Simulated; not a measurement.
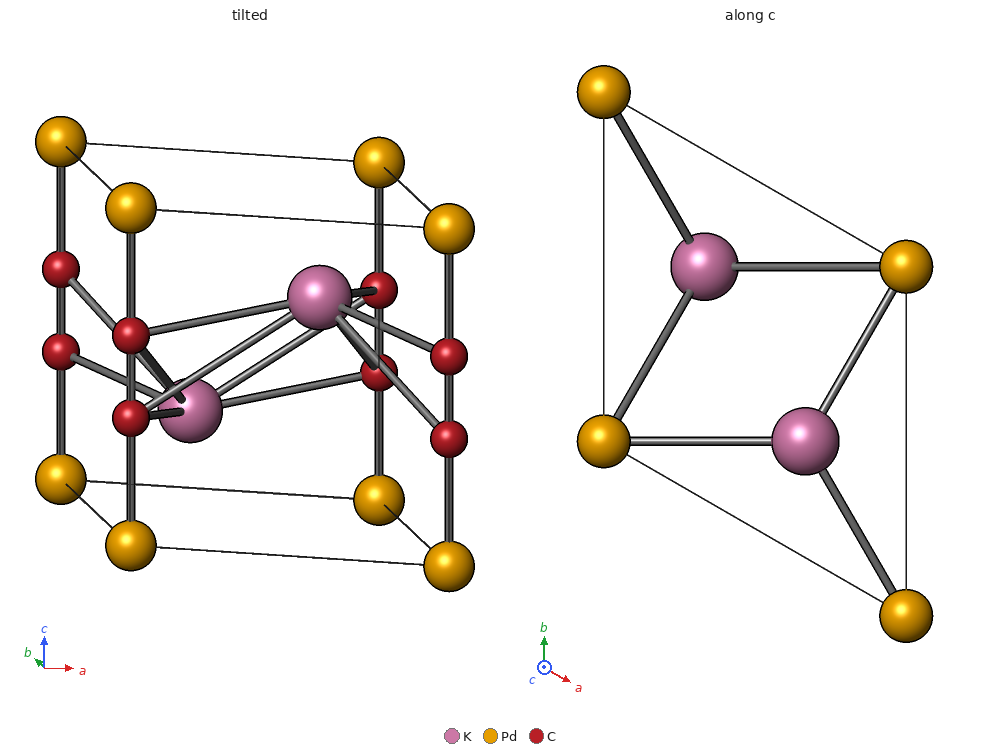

We look at a ball-and-stick model of the crystal slightly off an axis and along the c axis. The conventional unit cell is outlined; an atom on or near a face, edge or corner is repeated at each equivalent position.

K2PdC2, space group P-3m1 (No. 164), a = 4.935 Å, b = 4.935 Å, c = 5.087 Å, α = 90.00°, β = 90.00°, γ = 120.00°. The initial geometry was a structure listed in the Materials Project. The cell was then strained or its atoms displaced on purpose. It went into a calculation with the program.

This one geometry was computed with an electronic-structure code (DFT, plane waves, PAW) at three levels of theory: PBE, HSE06 and r2SCAN. It was relaxed with r2SCAN and then strained.

How does the band gap change with the level of theory?

PBE: a gap of 1.36 eV, indirect; r2SCAN: a gap of 1.50 eV, indirect; HSE06: a gap of 2.17 eV, indirect.

Collect the results in a table.

| level | cutoff (eV) | k-mesh of the run's cell | gap (eV) | pressure (GPa) |
| --- | --- | --- | --- | --- |
| PBE | 420 | 6×6×6 | 1.36 | 7.5 |
| HSE06 | 420 | 6×6×4 | 2.17 | 6.6 |
| r2SCAN | 500 | 6×6×6 | 1.50 | 6.2 |

Gaps are taken on the k-mesh, the band path or extra points of each run.

Wall times with 5 atoms in the input: PBE single point, 1.9 s; r2SCAN single point, 4.4 s; HSE06 single point, 94 s. They ran on 4 threads of Arm Neoverse V1. The times give a sense of scale, and aren't a controlled comparison. The hosts were shared, so the times are rough. The program was a development build.
